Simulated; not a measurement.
# NbSb2 (C2/m): reference runs, part 2 of 2

Earlier steps stand in the parts before.

## Step 3: Single point, PBEsol (atoms moved at random, drawn with an rms of 0.05 Å)

Contents of input.yaml:

```yaml
crystal:
  lattice:
    - [5.1195, -1.81595, 0.0]
    - [5.1195, 1.81595, 0.0]
    - [-4.1753136159, 0.0, 7.2114939651]
  atoms:
    - { symbol: Sb, position: [0.404558, 0.402177, 0.603906] }
    - { symbol: Sb, position: [0.583401, 0.603997, 0.390396] }
    - { symbol: Sb, position: [0.860607, 0.850624, 0.973593] }
    - { symbol: Sb, position: [0.137165, 0.140869, 0.022129] }
    - { symbol: Nb, position: [0.146749, 0.170236, 0.699233] }
    - { symbol: Nb, position: [0.851613, 0.839221, 0.302876] }
hamiltonian:
  xc: pbesol
  pseudopotentials: { kind: paw }
kpoints:
  mp_grid: { grid: [8, 8, 4] }
scf:
  occupations: { method: fermi_dirac, width: 0.05 }
output:
  forces: true
  stress: true
  eigenvalues: true
  write_density: true
  write_potential: true
  elf: true
  volumetric_format: npy
```

Potentials or basis: built-in PAW.

On the command line:

```console
> dft run input.yaml --threads 2 --pin off --max-ram 5632MiB --backend cpu --events-out ev --progress --plain --runs-dir out
```

The log of the run:

```text
Warning: RAYON_NUM_THREADS=2 ignored (pool sized by the plan → 2); use --threads N
Engine: dft, x86_64-unknown-linux-gnu
Pseudopotentials: kind: paw
Pseudopotential: Sb, paw, valence charge 15, recommended cutoff 420 eV (normal), Sb.paw
Pseudopotential: Nb, paw, valence charge 13, recommended cutoff 420 eV (normal), Nb.paw
Functional definition: PBEsol
  exchange = pbesol_x
  correlation = pbesol_c
Crystal: 6 atoms, lattice volume = 134.087 Å³
Basis set: ecut = 420 eV, 2605 PW (Γ), exchange–correlation on 80×80×120 points (8 copies of the dense FFT grid, shifted against one another)
Bands: 52, of which v1, the nominal top of the filled ones, is band 43 counted from 1 (42 counted from 0)
Symmetry: 1 space group operations
Space group: P1 (ITA 1), of the structure as read, at distance tolerance 5.1e-5 Å
k-points: 132 of 256 (time reversal used)
Non-local potential: Sb, projectors of the file, l = 0: 2, l = 1: 2, l = 2: 2, l = 3: 2
Non-local potential: Nb, projectors of the file, l = 0: 3, l = 1: 2, l = 2: 2, l = 3: 1
PAW form: soft (Blöchl's): semilocal exchange-correlation on the pseudo side does not see the compensation charge
PAW frozen core: Sb, regenerated for the run's functional, and the local potential with it (the file was generated under x = pbe(κ = 0.804, μ = 0.2195149727645171), c = pbe(β = 0.06672455060314922))
PAW frozen core: Nb, regenerated for the run's functional, and the local potential with it (the file was generated under x = pbe(κ = 0.804, μ = 0.2195149727645171), c = pbe(β = 0.06672455060314922))
PAW one-centre angular grid: Sb, 590 points (default); XC on 64 Gauss nodes
PAW one-centre angular grid: Nb, 590 points (default); XC on 64 Gauss nodes
Initial density: superposition of atomic densities (neutral atoms: chi_scale 0, normalization atom), corrected by the library's trained network
Initial wavefunctions: pseudopotential atomic-orbital guess
Functional: x = pbesol(κ = 0.804, μ = 0.12345679012345678), c = pbesol(β = 0.046)
[... 19 lines left out ...]
  E_kinetic    = 1624.652137
  E_local      = -7128.901975  (includes V_loc(G=0)·N_el)
  E_nonlocal   = 1706.261573
  E_hartree    = 3080.210733
  E_xc         = -901.744627
  E_vxc        = -815.626798  (∫ρ·V_xc dr)
  E_paw        = -24041.287002  (= ΣΔE_a)
  E_vpaw       = -2205.746678  (= ΣTr[D̂ρ^β])
  E_aug_tail   = 0.000005  (compensation charges beyond the density's cutoff)
  E_ewald      = -8965.943788
  E_core_change = 1.704846  (= ΣΔE_core)
  E_smearing   = -0.008320  (= −TS)
  E_closure    = 0.000000  (closes the sum)
  Σ components = -34625.056418   (vs F -34625.056418, Δ=0.00e0)
--- Forces (eV/Å), atoms counted from 1 ---
  atom   1  Sb    -0.01939934     0.07986792     0.30743006
  atom   2  Sb     0.24829372    -0.19581014    -0.03395172
  atom   3  Sb    -0.18132473     0.26347407    -0.49372079
  atom   4  Sb     0.42628804    -0.08914346     0.85970916
  atom   5  Nb    -0.16115022    -0.48059730    -1.09789288
  atom   6  Nb    -0.31270473     0.42221008     0.45842801
  max |Σ_I F_I| component: 2.74e-6 eV/Å
--- Stress (GPa, compression-positive) ---
        0.959257       0.062529      -1.220527
        0.062529      -1.742985       0.258478
       -1.220527       0.258478       0.264553
  P = ⅓ Tr σ = -0.1731 GPa (-1.731 kbar)
--- Band table (eV; the first three rows and the last of 132) ---
  k-point 0: bands = ["-40.7762", "-40.7640", "-16.9744", "-16.9628", "-16.9181", "-16.8960", "-16.8752", "-16.8131", "-14.8579", "-14.7323", "-14.6993", "-14.6946", "-14.6603", "-14.6193", "-14.6127", "-14.5944", "-14.5910", "-14.5338", "-14.5276", "-14.5206", "-14.5136", "-14.4998", "-14.4912", "-14.4791", "-14.4755", "-14.4707", "-14.4646", "-14.4265", "1.5821", "3.5306", "5.2837", "6.8183", "8.4831", "9.3119", "9.8834", "11.5159", "12.4145", "12.5301", "12.5820", "12.6150", "13.2369", "13.4217", "13.8297", "14.5609", "15.4413", "16.3960", "16.4526", "16.9049", "16.9517", "17.1899", "18.1956", "18.6227"]
  k-point 1: bands = ["-40.7762", "-40.7641", "-16.9793", "-16.9585", "-16.9200", "-16.8946", "-16.8767", "-16.8103", "-14.8578", "-14.7323", "-14.6987", "-14.6944", "-14.6604", "-14.6193", "-14.6116", "-14.5945", "-14.5897", "-14.5323", "-14.5295", "-14.5225", "-14.5139", "-14.5002", "-14.4911", "-14.4795", "-14.4761", "-14.4707", "-14.4646", "-14.4263", "1.7323", "3.1306", "5.5169", "6.8323", "8.6689", "9.5329", "9.8315", "11.7101", "11.7844", "12.3573", "12.5540", "12.8379", "13.3105", "13.3811", "13.4836", "14.7096", "15.6483", "15.9424", "16.3123", "16.7446", "17.0061", "17.2557", "18.2842", "18.5993"]
  k-point 2: bands = ["-40.7761", "-40.7642", "-16.9829", "-16.9552", "-16.9221", "-16.8929", "-16.8784", "-16.8076", "-14.8578", "-14.7323", "-14.6981", "-14.6941", "-14.6606", "-14.6193", "-14.6104", "-14.5946", "-14.5883", "-14.5318", "-14.5288", "-14.5259", "-14.5140", "-14.5007", "-14.4910", "-14.4799", "-14.4767", "-14.4706", "-14.4645", "-14.4261", "1.9781", "2.6947", "5.6789", "6.8350", "9.0228", "9.5320", "10.0626", "10.9895", "12.1692", "12.3372", "12.3819", "12.6665", "12.9954", "13.4714", "13.9174", "14.2549", "15.8385", "15.9970", "16.1690", "16.5544", "16.9856", "17.1657", "18.3188", "18.4395"]
  k-point 131: bands = ["-40.7761", "-40.7640", "-16.9746", "-16.9616", "-16.9247", "-16.8930", "-16.8741", "-16.8137", "-14.8786", "-14.8197", "-14.6961", "-14.6286", "-14.6245", "-14.6133", "-14.5969", "-14.5869", "-14.5765", "-14.5629", "-14.5431", "-14.5330", "-14.5085", "-14.4945", "-14.4882", "-14.4866", "-14.4797", "-14.4676", "-14.4471", "-14.4353", "2.9959", "3.1569", "4.5498", "4.6483", "8.7848", "8.9833", "12.0347", "12.3469", "12.5677", "12.6264", "12.6912", "13.0801", "13.4033", "13.7218", "14.2304", "14.4424", "15.2583", "15.5087", "15.9682", "16.7072", "16.9333", "17.0807", "18.0101", "18.3320"]
```

rho_z.tsv:

```text
# z_ang	rho[e/angstrom^3]
# format = dft-planar-average/11
# lattice	5.119500000	-1.815950000	0.000000000
# lattice	5.119500000	1.815950000	0.000000000
# lattice	-4.175313616	0.000000000	7.211493965
# sites	6
# site	51	1.608582888	-0.004323777	4.355064474
# site	51	4.448858327	0.037401306	2.815338398
# site	51	4.695590995	-0.018128629	7.021060044
# site	51	1.330999548	0.006726279	0.159583150
# site	41	-1.296712358	0.042651218	5.042514560
# site	41	7.391622376	-0.022503252	2.184188446
0.000000	1.390700e0
0.138883	1.318336e0
0.277767	1.148309e0
0.416650	9.224678e-1
0.555533	6.939932e-1
0.694417	5.056517e-1
[... 52 lines left out ...]
8.055233	1.200504e0
8.194117	1.347982e0
```

v_z.tsv:

```text
# z_ang	v_es[eV]	v_tot[eV]
# format = dft-planar-average/11
# xc	pbesol
# density_cutoff_ev	1680
# datasets	Sb=:simpson_from_first_knot:soft:shift=-1269804	Nb=:simpson_from_first_knot:soft:shift=-741135
# lattice	5.119500000	-1.815950000	0.000000000
# lattice	5.119500000	1.815950000	0.000000000
# lattice	-4.175313616	0.000000000	7.211493965
# sites	6
# site	51	1.608582888	-0.004323777	4.355064474
# site	51	4.448858327	0.037401306	2.815338398
# site	51	4.695590995	-0.018128629	7.021060044
# site	51	1.330999548	0.006726279	0.159583150
# site	41	-1.296712358	0.042651218	5.042514560
# site	41	7.391622376	-0.022503252	2.184188446
0.000000	4.330495e0	-8.469670e0
0.138883	4.513842e0	-8.177495e0
0.277767	4.992343e0	-7.434448e0
0.416650	5.768225e0	-6.268758e0
0.555533	6.829746e0	-4.737900e0
0.694417	8.127537e0	-2.943976e0
[... 52 lines left out ...]
8.055233	4.841726e0	-7.679964e0
8.194117	4.439734e0	-8.301493e0
```

Run time: 66 s. Hardware: 2 threads of AMD EPYC 7R43 (Zen 3), shared host; peak memory 0.91 GiB.

What came out:

```
Free energy            : -34625.0564 eV
Pressure               : -0.2 GPa
Largest force          : 1.209 eV/Å
Band gap on the k mesh : none (metal or under the smearing width)
```

Forces on the atoms (eV/Å):
```
Sb  -0.019  0.080  0.307
Sb   0.248 -0.196 -0.034
Sb  -0.181  0.263 -0.494
Sb   0.426 -0.089  0.860
Nb  -0.161 -0.481 -1.098
Nb  -0.313  0.422  0.458
```

Levels at points of the mesh, in eV from the Fermi level:
| k point | band 39 | band 40 | band 41 | band 42 | band 43 | band 44 | band 45 | band 46 | band 47 | band 48 |
| --- | --- | --- | --- | --- | --- | --- | --- | --- | --- | --- |
| (0.00, 0.00, 0.00) | -1.49 | -1.46 | -0.84 | -0.65 | -0.24 | 0.49 | 1.37 | 2.32 | 2.38 | 2.83 |
| (0.00, 0.00, -0.50) | -1.69 | -1.41 | -1.08 | -0.60 | -0.16 | 0.18 | 1.76 | 1.92 | 2.09 | 2.48 |
| (0.00, -0.50, 0.00) | -2.40 | -1.78 | -1.60 | -1.23 | -0.94 | 1.22 | 1.82 | 1.93 | 2.09 | 2.23 |
| (0.00, -0.50, -0.50) | -2.13 | -1.75 | -1.55 | -1.28 | -0.67 | 0.50 | 0.93 | 1.73 | 2.02 | 2.46 |
| (-0.50, 0.00, 0.00) | -2.33 | -1.90 | -1.56 | -1.23 | -1.01 | 1.15 | 1.90 | 1.96 | 2.22 | 2.25 |
| (-0.50, 0.00, -0.50) | -2.18 | -1.79 | -1.54 | -1.28 | -0.65 | 0.39 | 1.00 | 1.65 | 2.04 | 2.47 |
| (-0.50, -0.50, 0.00) | -1.58 | -0.67 | -0.61 | -0.25 | -0.07 | 0.43 | 0.55 | 1.75 | 2.22 | 2.23 |
| (-0.50, -0.50, -0.50) | -1.38 | -0.99 | -0.67 | -0.35 | 0.16 | 0.37 | 1.18 | 1.43 | 1.89 | 2.63 |

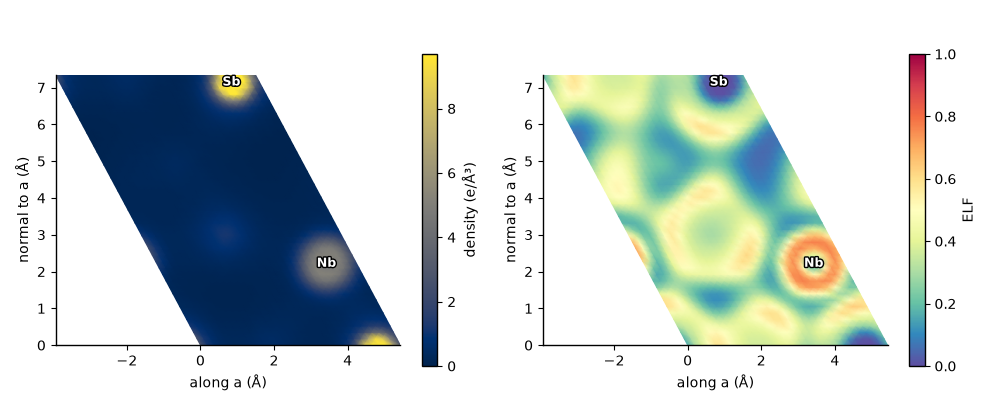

Density (left) and ELF (right) in the ac plane at y = 0.839 (fractional), which holds Sb and Nb. Only atoms in the plane are labelled; the density scale stops at 9.70 e/Å³. Both are smooth PAW fields of the valence electrons: close to the nuclei they are not physical.

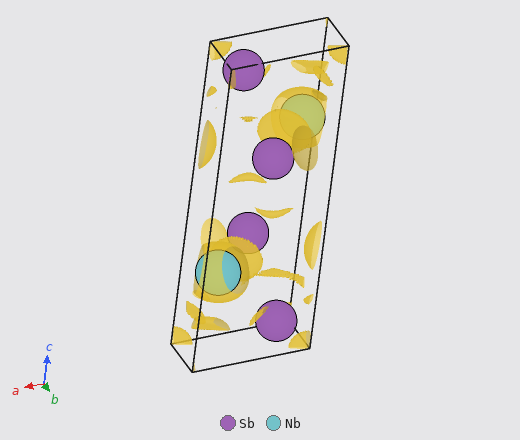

Surface of ELF = 0.60, just under the lower of the main maxima, in one cell; it is cut at the cell's faces.

Maxima of ELF: 0.71 on the Sb–Nb line, 1.4 Å from Sb; 0.66 on the Sb–Sb line, 1.3 Å from Sb; 0.62 beside Sb, off the lines to its neighbours, 1.4 Å from Sb.
